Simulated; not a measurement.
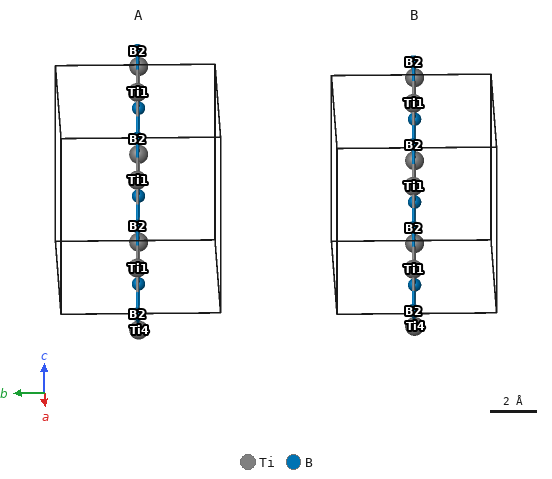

Two geometries of a wire of composition TiB, drawn at one scale. One is the start of a relaxation, the other its converged end. The picture is a ball-and-stick view of the 2 repeat of the cell, with the vacuum cut short, seen from a free direction.

Computed with an electronic-structure code, DFT PBE, scalar-relativistic, plane waves, PAW. Settings: plane-wave cutoff 420 eV; k-point mesh 1 × 1 × 17; occupations gaussian; smearing width 0.05 eV; collinear spin; cell relaxed at fixed a, b, alpha, beta, gamma; force threshold 0.01 eV/Å; at most 45 steps.

Which of the two is the end point?

Structure A is the relaxed one. Case: ladder chain of atoms. After 5 accepted moves (6 points after the start) the energy has fallen by 0.907 eV per cell of the calculation. The largest force component goes from 2.7 to 0.0054 eV/Å. The SCF was repeated once at an unchanged geometry on a basis and grid sized afresh for the cell, which shifted the energy by 2.7 meV per cell of the calculation at most. The largest moves relative to the layer's centre, 0.15 Å, are those of Ti atoms. Largest moves by element: Ti 0.15 Å, B 0.14 Å. Along the periodic axis the drawn cell goes c 7.731 → 8.194 Å (+6.0 %). Some distances before and after: Ti–Ti 2.803 → 3.101 Å, B–Ti 1.933 → 2.068 Å, B–Ti 2.029 → 2.043 Å. Bond angles that change, for instance: B–Ti–B 180.0° → 164.2°, Ti–B–Ti 180.0° → 164.2°, B–Ti–B 90.0° → 82.1°. The program noted that the starting moments weren't kept. Cost: 71 s on 2 threads of Arm Neoverse V1, on a shared host, peak memory 0.72 GiB.

Limits of the set-up: the k-point mesh may be coarse for a cell with partly filled bands.
